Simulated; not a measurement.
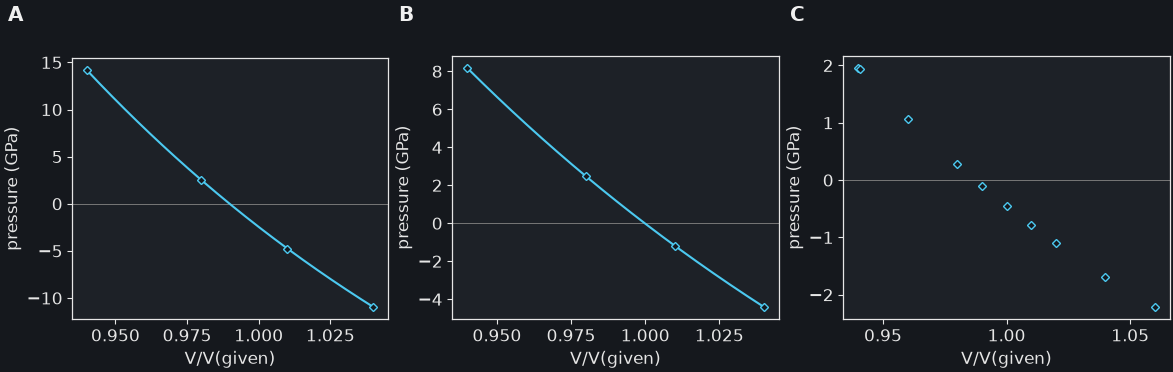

Each panel shows the pressure against V/V(given) for one of these solids: Be, P4_2/mnm (No. 136), 8.0 Å³/atom; HfO₂, Fm-3m (No. 225), 11.2 Å³/atom; Mg, P6_3/mmc (No. 194), 23.2 Å³/atom.

Method: periodic Kohn-Sham DFT of a crystal at fixed atoms, scaled to the stated factor times the given cell; pressure positive in compression. Level: PBE.

Match the panels to the solids.

Answer. A is HfO₂ (pressure from −11.0 GPa to 14.2 GPa); B is Be (pressure from −4.4 GPa to 8.2 GPa); C is Mg (pressure from −2.213 GPa to 1.955 GPa).

For Be, limits of the calculation: no gap: field gradients move with the k mesh; the atomic fractions, and in a volume scan the shape, are frozen while scaling, which makes layered, chain and framework solids too stiff.

For HfO₂, limits of the calculation: no spin-orbit coupling on heavy atoms.

For Mg, limits of the calculation: no gap: field gradients move with the k mesh; the atomic fractions, and in a volume scan the shape, are frozen while scaling, which makes layered, chain and framework solids too stiff.

Cost: 18 timed runs behind this (inputs of 2 to 4 atoms) took 1.2 to 7.2 s of wall time each (median 2.2 s), on one thread of Intel Xeon 6975P-C (Granite Rapids) or Intel Xeon Platinum 8375C (Ice Lake). The hosts were shared, so the times are rough. The program was a development build.
